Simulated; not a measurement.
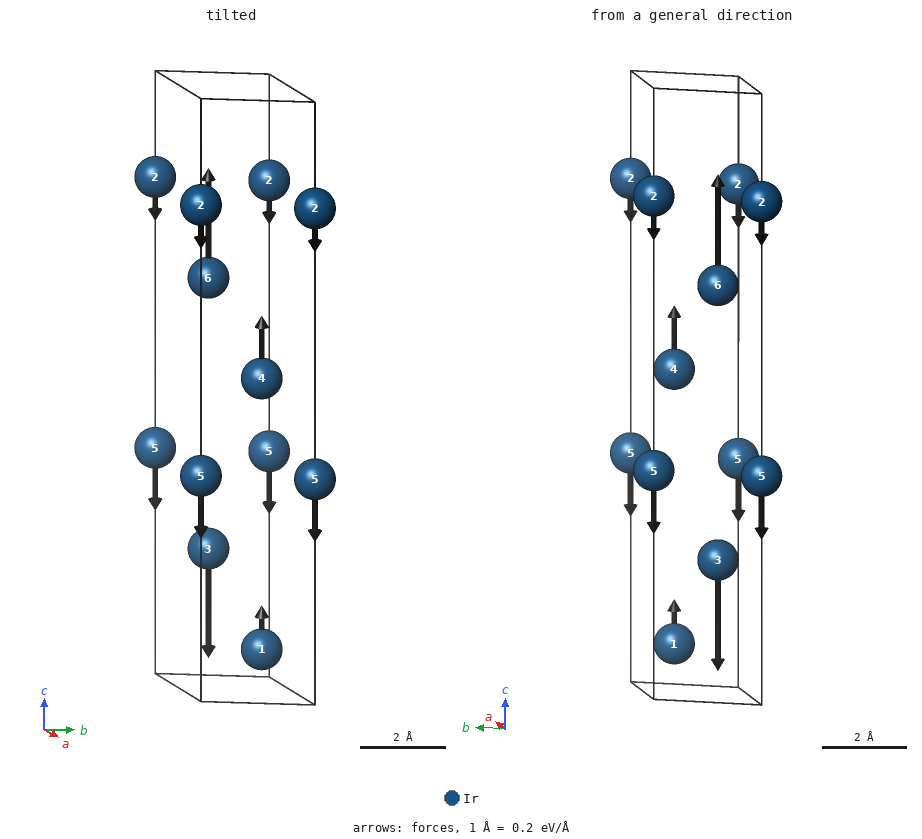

Shown here is a spheres-only view of the crystal, taken slightly off an axis and from a general direction. The edges of the simulation cell are marked. The arrows are the computed forces on the atoms.

System: Ir. Theory: DFT PBEsol, scalar-relativistic, plane waves, PAW. Numerical settings: plane-wave cutoff 420 eV, 20×20×4 k-mesh, Gaussian smearing of 0.15 eV, no spin polarisation.

Is this an equilibrium geometry?

No. The atoms still feel forces of up to about 0.45 eV/Å, far above a usual threshold of 0.01 to 0.03 eV/Å.

Which atom is pushed hardest?

Ir3 and Ir6, about 0.45 eV/Å.

The initial geometry was a structure as deposited in the Crystallography Open Database. The crystal was then opened or pressed together across a cut. It was the input of a calculation with the program.

Time and hardware: the PBEsol single point behind this (6 atoms in its input) took 15 s (wall time) on 2 threads of AMD EPYC 7R43 (Zen 3), with a peak memory of 0.89 GiB. The host was shared, so the time is rough. The program was a development build.
